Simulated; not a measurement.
**W$_{14}$S$_{27}$ (charge −1): geometry relaxation (part 4 of 4)**

W$_{14}$S$_{27}$ (defect cell, 41 atoms in the cell, total charge −1); DFT LDA, scalar-relativistic, plane waves, PAW, spin-polarised; cutoff 420 eV, 2×2×2 k-mesh, Gaussian smearing of 0.01 eV, collinear spins. The structure derives from a Materials Project entry. It belongs to a series of runs on one base structure; here: S vacancy (site f), charge -1, atoms relaxed at the host's cell.

### Trajectory as extended XYZ (Å, eV, eV/Å), 5 of the 8 frames kept, from step=1 to step=8
```
41
Lattice="-1.5634 -8.1236 0.0000 7.8170 2.7079 0.0000 0.0000 0.0000 12.1627" Properties=species:S:1:pos:R:3:forces:R:3 step=1 energy=-165318.43174
W     0.0015   -3.6088    3.0323   -0.0008  -0.0044  -0.0180
W     3.1276   -3.6090    3.0407   -0.0287   0.0158  -0.0131
W     1.5647   -0.9010    3.0407    0.0344  -0.0233  -0.0020
W     6.2553   -3.6081    3.0406    0.0199   0.0330  -0.0150
W     4.6918   -0.9010    3.0406    0.0024   0.0308   0.0004
W     1.5649   -6.3166    3.0407   -0.0172  -0.0129  -0.0004
W     6.2556    1.8064    3.0407   -0.0003  -0.0316  -0.0134
W     1.5339   -4.4678    9.1132   -0.4492  -0.0097   0.7818
W     4.6934   -4.5103    9.0836    0.0196   0.0283   0.2776
W     3.1193   -1.8157    9.1069    0.0551   0.0362   0.1718
W    -0.0025   -7.2028    9.1067    0.0493  -0.0063   0.1617
W     6.3157   -1.7669    9.1404   -0.2757  -0.0725   0.0099
W     4.7102    0.9026    9.1068   -0.0311  -0.0500   0.1946
W     0.0052   -1.8554    9.1281    0.0821  -0.3178   0.3137
S     3.0629   -3.6132    7.5510    0.1426   0.1389  -0.3195
S     1.5410   -0.9383    7.5634    0.0557   0.0310  -0.1616
S     6.2854   -3.5480    7.5504    0.0314   0.0908  -0.0401
S     4.7389   -0.9026    7.5630    0.0506  -0.0112  -0.0955
S     1.5460   -6.2748    7.5634    0.0348  -0.0353  -0.1700
S     6.2944    1.7525    7.5507   -0.0412   0.0028  -0.1458
S     1.5675   -4.5130    1.4750    0.0045   0.0011  -0.0299
S     4.6917   -4.5114    1.4793   -0.0009  -0.0024  -0.0487
S     3.1287   -1.8035    1.4785    0.0069   0.0008  -0.0517
S     0.0015   -7.2197    1.4784   -0.0006  -0.0034  -0.0466
S     6.2526   -1.8049    1.4748   -0.0016  -0.0087  -0.0289
S     4.6914    0.9046    1.4784   -0.0022   0.0075  -0.0493
S     0.0016   -1.8006    1.4749   -0.0074   0.0043  -0.0310
S     0.0034   -3.6082   10.7354    0.2131   0.0512  -0.3781
S     3.1236   -3.6304   10.6614    0.1062  -0.0277  -0.1162
S     1.5483   -0.9024   10.6691    0.0094   0.0762  -0.0595
S     6.2406   -3.5912   10.6612   -0.0036  -0.0563  -0.1062
S     4.7053   -0.9146   10.6687   -0.0467  -0.0012  -0.0562
S     1.5738   -6.2985   10.6688    0.0541   0.0459  -0.1705
S     6.2796    1.8140   10.6615   -0.0651   0.0818  -0.0916
S     1.5610   -4.5099    4.5989    0.0146  -0.0075   0.0571
S     4.6916   -4.5115    4.6037   -0.0010   0.0011   0.0481
S     3.1276   -1.8041    4.6034    0.0026  -0.0006   0.0465
S     0.0013   -7.2186    4.6034   -0.0016   0.0021   0.0455
S     6.2584   -1.8011    4.5989   -0.0142  -0.0098   0.0551
S     4.6923    0.9040    4.6035    0.0023   0.0012   0.0410
S     0.0020   -1.8077    4.5990   -0.0023   0.0121   0.0537
41
Lattice="-1.5634 -8.1236 0.0000 7.8170 2.7079 0.0000 0.0000 0.0000 12.1627" Properties=species:S:1:pos:R:3:forces:R:3 step=3 energy=-165318.47676
W     0.0026   -3.6083    3.0319    0.0077   0.0071   0.0056
W     3.1281   -3.6059    3.0373    0.0203  -0.0031   0.0101
W     1.5694   -0.9018    3.0383   -0.0207   0.0103   0.0012
W     6.2577   -3.6045    3.0374   -0.0150  -0.0228   0.0127
W     4.6935   -0.8974    3.0379   -0.0033  -0.0173   0.0040
W     1.5664   -6.3159    3.0386    0.0152   0.0074   0.0038
W     6.2573    1.8056    3.0372    0.0001   0.0238   0.0068
W     1.5276   -4.4454    9.1489    0.2285   0.2659  -0.2991
W     4.6951   -4.5159    9.0868   -0.0034  -0.0040  -0.0881
W     3.1224   -1.8121    9.1161    0.0217   0.0216  -0.0708
W     0.0007   -7.2015    9.1063   -0.0693  -0.0312  -0.0766
W     6.2608   -1.7694    9.1583   -0.0199   0.1027   0.1029
W     4.7035    0.8864    9.1140    0.0140  -0.0250  -0.0305
W     0.0263   -1.8923    9.1298    0.1820  -0.0380  -0.1591
S     3.0677   -3.5983    7.5427   -0.0365  -0.0552   0.0911
S     1.5524   -0.9414    7.5553   -0.0153  -0.0051   0.0643
S     6.2831   -3.5321    7.5546   -0.0096  -0.0334   0.0351
S     4.7271   -0.9047    7.5471   -0.0016   0.0030   0.0556
S     1.5535   -6.2555    7.5706   -0.0198  -0.0202   0.0415
S     6.2976    1.7349    7.5550   -0.0183   0.0409  -0.0050
S     1.5679   -4.5116    1.4710   -0.0037  -0.0005   0.0176
S     4.6931   -4.5106    1.4741    0.0001  -0.0064   0.0248
S     3.1325   -1.8016    1.4707   -0.0098  -0.0006   0.0290
S     0.0034   -7.2197    1.4732    0.0034   0.0044   0.0209
S     6.2543   -1.8026    1.4702    0.0011   0.0039   0.0233
S     4.6921    0.9076    1.4711   -0.0011  -0.0005   0.0243
S     0.0041   -1.8008    1.4708    0.0019  -0.0031   0.0181
S    -0.0080   -3.6196   10.7250   -0.0782  -0.0345   0.1404
S     3.1482   -3.6303   10.6671   -0.1085  -0.1032   0.0059
S     1.5452   -0.8961   10.6651   -0.0701  -0.0303   0.0009
S     6.2377   -3.6066   10.6589    0.0334  -0.0096   0.0146
S     4.6770   -0.9101   10.6931    0.0542   0.0147  -0.0329
S     1.5785   -6.2939   10.6621   -0.0264  -0.0641   0.1023
S     6.2825    1.8033   10.6458   -0.0524   0.0050   0.0911
S     1.5646   -4.5095    4.6009   -0.0084   0.0034  -0.0302
S     4.6932   -4.5101    4.6022    0.0034  -0.0010  -0.0249
S     3.1315   -1.8029    4.6051   -0.0017   0.0022  -0.0288
S     0.0024   -7.2179    4.6035    0.0026   0.0011  -0.0147
S     6.2572   -1.8000    4.6017    0.0043   0.0041  -0.0257
S     4.6945    0.9061    4.6042   -0.0020  -0.0031  -0.0291
S     0.0043   -1.8053    4.6003    0.0009  -0.0090  -0.0319
41
Lattice="-1.5634 -8.1236 0.0000 7.8170 2.7079 0.0000 0.0000 0.0000 12.1627" Properties=species:S:1:pos:R:3:forces:R:3 step=5 energy=-165318.48375 accepted=F
W     0.0023   -3.6073    3.0166   -0.0008  -0.0020   0.0158
W     3.1287   -3.6059    3.0238   -0.0053   0.0002   0.0108
W     1.5665   -0.8998    3.0241    0.0048  -0.0029   0.0124
W     6.2562   -3.6057    3.0243    0.0032   0.0019   0.0107
W     4.6920   -0.8984    3.0235    0.0006   0.0041   0.0131
W     1.5662   -6.3148    3.0247   -0.0055  -0.0022   0.0118
W     6.2562    1.8074    3.0233    0.0009  -0.0019   0.0136
W     1.5322   -4.4260    9.1440   -0.0252  -0.0135   0.0309
W     4.6949   -4.5187    9.1022    0.0077   0.0103   0.0032
W     3.1280   -1.8132    9.1319    0.0018   0.0092   0.0071
W    -0.0051   -7.2076    9.1185    0.0191   0.0115   0.0038
W     6.2615   -1.7644    9.1866   -0.0040  -0.0298  -0.0114
W     4.7048    0.8882    9.1293    0.0092  -0.0111   0.0016
W     0.0371   -1.9028    9.1343    0.0168   0.0208   0.0199
S     3.0783   -3.5964    7.5534   -0.0104   0.0030  -0.0175
S     1.5591   -0.9449    7.5694   -0.0046  -0.0031  -0.0197
S     6.2792   -3.5292    7.5779    0.0048  -0.0047  -0.0169
S     4.7329   -0.9037    7.5700    0.0020   0.0067  -0.0237
S     1.5493   -6.2567    7.5879    0.0026   0.0082  -0.0240
S     6.2989    1.7365    7.5683    0.0014  -0.0045  -0.0132
S     1.5680   -4.5108    1.4580    0.0016  -0.0011   0.0055
S     4.6925   -4.5106    1.4610   -0.0004   0.0010   0.0011
S     3.1292   -1.8013    1.4589    0.0033   0.0001  -0.0015
S     0.0030   -7.2177    1.4605   -0.0003  -0.0020   0.0026
S     6.2534   -1.8031    1.4578   -0.0021   0.0003   0.0024
S     4.6913    0.9075    1.4589   -0.0009   0.0017  -0.0005
S     0.0024   -1.7997    1.4573    0.0008   0.0013   0.0049
S    -0.0034   -3.6214   10.7485   -0.0018   0.0043  -0.0393
S     3.1378   -3.6421   10.6792    0.0033   0.0055  -0.0237
S     1.5390   -0.9040   10.6769    0.0034   0.0006  -0.0184
S     6.2396   -3.6114   10.6770   -0.0054   0.0006  -0.0128
S     4.6787   -0.9035   10.7120   -0.0140  -0.0019  -0.0006
S     1.5716   -6.2882   10.6704    0.0073  -0.0230  -0.0152
S     6.2858    1.7977   10.6619   -0.0150   0.0117  -0.0215
S     1.5630   -4.5080    4.5847    0.0040  -0.0005   0.0133
S     4.6927   -4.5101    4.5881   -0.0005   0.0004   0.0099
S     3.1292   -1.8017    4.5887    0.0023  -0.0004   0.0145
S     0.0023   -7.2166    4.5893   -0.0024  -0.0019   0.0112
S     6.2572   -1.7993    4.5852   -0.0021  -0.0012   0.0118
S     4.6937    0.9054    4.5879   -0.0002   0.0011   0.0142
S     0.0027   -1.8056    4.5839    0.0001   0.0037   0.0136
41
Lattice="-1.5634 -8.1236 0.0000 7.8170 2.7079 0.0000 0.0000 0.0000 12.1627" Properties=species:S:1:pos:R:3:forces:R:3 step=6 energy=-165318.48639
W     0.0031   -3.6061    3.0353    0.0011   0.0006  -0.0001
W     3.1290   -3.6042    3.0425    0.0087  -0.0047  -0.0010
W     1.5680   -0.8985    3.0426   -0.0040   0.0007  -0.0022
W     6.2576   -3.6041    3.0426   -0.0057  -0.0014   0.0010
W     4.6928   -0.8967    3.0422    0.0031  -0.0010  -0.0020
W     1.5671   -6.3137    3.0434   -0.0004   0.0034  -0.0039
W     6.2571    1.8083    3.0419    0.0047   0.0070  -0.0005
W     1.5305   -4.4253    9.1268   -0.0202  -0.0494  -0.0320
W     4.6945   -4.5189    9.0816   -0.0092  -0.0148   0.0025
W     3.1276   -1.8126    9.1127   -0.0099   0.0088  -0.0056
W    -0.0058   -7.2070    9.0996    0.0167  -0.0226  -0.0104
W     6.2538   -1.7732    9.1670    0.1011   0.0525   0.0078
W     4.7036    0.8845    9.1100    0.0138   0.0081  -0.0143
W     0.0420   -1.9032    9.1164   -0.0547   0.0241  -0.0026
S     3.0761   -3.5953    7.5339   -0.0083  -0.0118   0.0098
S     1.5593   -0.9443    7.5493    0.0057   0.0018   0.0014
S     6.2787   -3.5336    7.5553   -0.0033   0.0004   0.0143
S     4.7317   -0.9058    7.5483   -0.0049   0.0014   0.0109
S     1.5493   -6.2551    7.5680   -0.0051  -0.0002   0.0210
S     6.3001    1.7330    7.5509    0.0015   0.0045  -0.0013
S     1.5691   -4.5096    1.4765   -0.0047  -0.0013  -0.0027
S     4.6934   -4.5092    1.4798   -0.0027   0.0004  -0.0034
S     3.1305   -1.7999    1.4769    0.0007   0.0002  -0.0012
S     0.0041   -7.2164    1.4785    0.0000  -0.0039   0.0017
S     6.2540   -1.8017    1.4761    0.0017   0.0027  -0.0023
S     4.6925    0.9090    1.4769   -0.0042  -0.0013   0.0013
S     0.0036   -1.7982    1.4759    0.0003  -0.0033  -0.0026
S    -0.0084   -3.6238   10.7263   -0.0187  -0.0049   0.0045
S     3.1375   -3.6420   10.6592    0.0014   0.0024   0.0051
S     1.5396   -0.9040   10.6580    0.0055   0.0079   0.0121
S     6.2371   -3.6154   10.6595   -0.0026  -0.0028  -0.0041
S     4.6755   -0.9053   10.6946   -0.0026   0.0056   0.0088
S     1.5722   -6.2904   10.6514    0.0002  -0.0013  -0.0013
S     6.2847    1.7971   10.6398   -0.0026  -0.0043   0.0074
S     1.5640   -4.5068    4.6037   -0.0025   0.0006  -0.0029
S     4.6936   -4.5085    4.6066   -0.0002  -0.0014  -0.0025
S     3.1304   -1.8004    4.6080   -0.0013   0.0011  -0.0026
S     0.0030   -7.2154    4.6083    0.0001  -0.0013  -0.0029
S     6.2579   -1.7981    4.6041    0.0010   0.0028  -0.0018
S     4.6947    0.9072    4.6071   -0.0014  -0.0034  -0.0023
S     0.0038   -1.8040    4.6027    0.0017  -0.0017  -0.0012
41
Lattice="-1.5634 -8.1236 0.0000 7.8170 2.7079 0.0000 0.0000 0.0000 12.1627" Properties=species:S:1:pos:R:3:forces:R:3 step=8 energy=-165318.48725
W     0.0024   -3.6072    3.0324   -0.0002   0.0002   0.0004
W     3.1286   -3.6057    3.0393    0.0000  -0.0002   0.0001
W     1.5671   -0.8999    3.0396    0.0002   0.0002   0.0002
W     6.2565   -3.6053    3.0396    0.0002  -0.0001   0.0003
W     4.6923   -0.8979    3.0391    0.0001   0.0000   0.0001
W     1.5661   -6.3148    3.0403    0.0003  -0.0001   0.0002
W     6.2565    1.8074    3.0389   -0.0001   0.0001   0.0003
W     1.5295   -4.4272    9.1292    0.0007  -0.0008  -0.0001
W     4.6944   -4.5180    9.0853   -0.0006   0.0001   0.0001
W     3.1275   -1.8120    9.1157    0.0005   0.0010   0.0001
W    -0.0041   -7.2076    9.1025    0.0015   0.0005  -0.0009
W     6.2610   -1.7680    9.1694   -0.0019  -0.0002   0.0005
W     4.7054    0.8866    9.1125    0.0002   0.0002  -0.0002
W     0.0393   -1.8996    9.1202    0.0003   0.0007   0.0009
S     3.0750   -3.5960    7.5379   -0.0009  -0.0011   0.0005
S     1.5593   -0.9442    7.5525   -0.0002   0.0004   0.0004
S     6.2800   -3.5314    7.5602    0.0006  -0.0003  -0.0011
S     4.7334   -0.9048    7.5525    0.0001  -0.0001  -0.0011
S     1.5497   -6.2562    7.5712   -0.0001  -0.0004  -0.0010
S     6.3000    1.7362    7.5527    0.0000   0.0014  -0.0010
S     1.5680   -4.5108    1.4734   -0.0003  -0.0003   0.0003
S     4.6925   -4.5103    1.4763   -0.0001   0.0000   0.0004
S     3.1300   -1.8012    1.4739    0.0003  -0.0001   0.0001
S     0.0031   -7.2179    1.4757   -0.0002  -0.0002   0.0002
S     6.2535   -1.8027    1.4730    0.0001   0.0002   0.0001
S     4.6914    0.9079    1.4741   -0.0003   0.0002   0.0002
S     0.0028   -1.7996    1.4727    0.0000  -0.0001   0.0005
S    -0.0060   -3.6207   10.7308   -0.0005  -0.0004   0.0002
S     3.1369   -3.6411   10.6620    0.0011  -0.0006  -0.0012
S     1.5405   -0.9028   10.6621    0.0005   0.0016  -0.0005
S     6.2388   -3.6123   10.6607    0.0006  -0.0009   0.0009
S     4.6782   -0.9044   10.6961   -0.0001  -0.0012   0.0002
S     1.5731   -6.2908   10.6546   -0.0002  -0.0018   0.0004
S     6.2839    1.7993   10.6449   -0.0015   0.0023   0.0001
S     1.5633   -4.5080    4.6006    0.0001  -0.0003  -0.0001
S     4.6928   -4.5098    4.6037    0.0000   0.0001  -0.0006
S     3.1297   -1.8017    4.6047    0.0004   0.0000  -0.0002
S     0.0021   -7.2167    4.6050   -0.0003  -0.0001   0.0002
S     6.2572   -1.7991    4.6011   -0.0001   0.0000   0.0000
S     4.6939    0.9059    4.6039   -0.0001   0.0000   0.0002
S     0.0032   -1.8053    4.5998    0.0000   0.0002  -0.0001
```

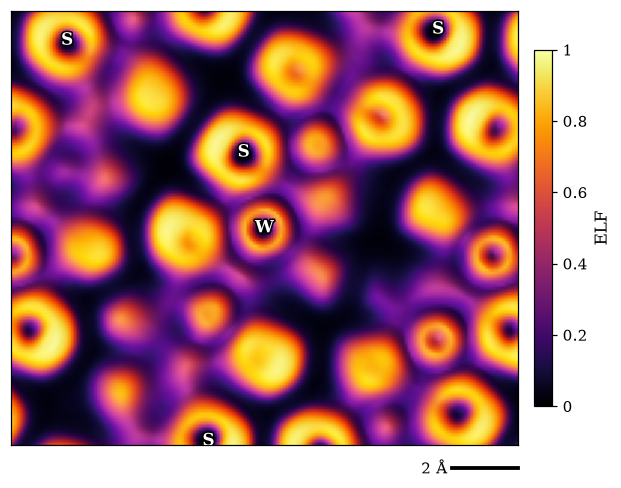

*Electron localisation function on the (111) plane of the calculation cell.*

The plane passes through W and S nuclei. W–S (2.39 Å): the ELF is about 0.50 at the midpoint. The ELF has a maximum of about 0.55 in the space between the atoms. The strong features right at W lie inside the PAW spheres (semicore, d or f shells) and say nothing about bonding. The fields are those of the smooth PAW valence density.

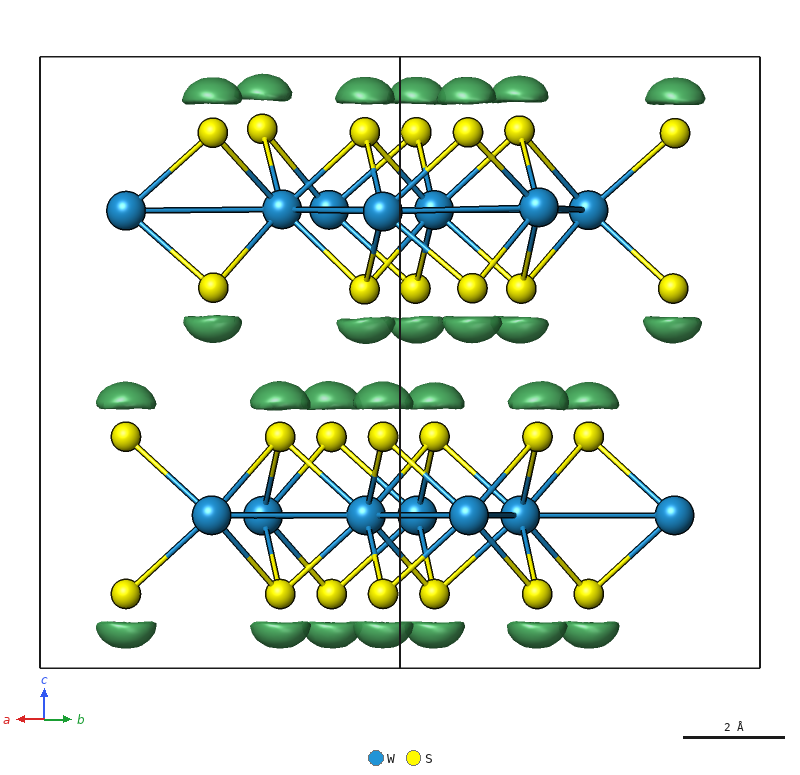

*Isosurface of the ELF at 0.9 (green), seen along [110]. Core shells and regions of very low density are left out. Sticks mark near contacts. The outline is the calculation cell.*

Along the contacts the grid gives the following. W–S (2.36 Å): the ELF is about 0.50 at the midpoint. W–W (2.93 Å): the ELF is about 0.45 at the midpoint.

### Key numbers

| quantity | value |
| --- | --- |
| outcome | converged |
| electrons treated | 359 |
| free energy | −165318.4872 eV |
| Fermi energy | 12.635 eV |
| gap on the k-point mesh | 0.08 eV |
| net moment of the cell | 0.00 μB |
| integrated absolute moment | 0.00 μB |
| final volume | 720.87 Å³ |
| largest force (length of the vector) at the end | 0.003 eV/Å |
| hardware | 4 threads of AMD EPYC (Zen 3), 189 GiB of memory available, shared host |
| wall time | 27 min (CPU time 80 min) |
| peak memory | 4.2 GiB |

### Remarks

The program warns: starting moments were lost or changed. Spin–orbit coupling is left out, which matters for W.
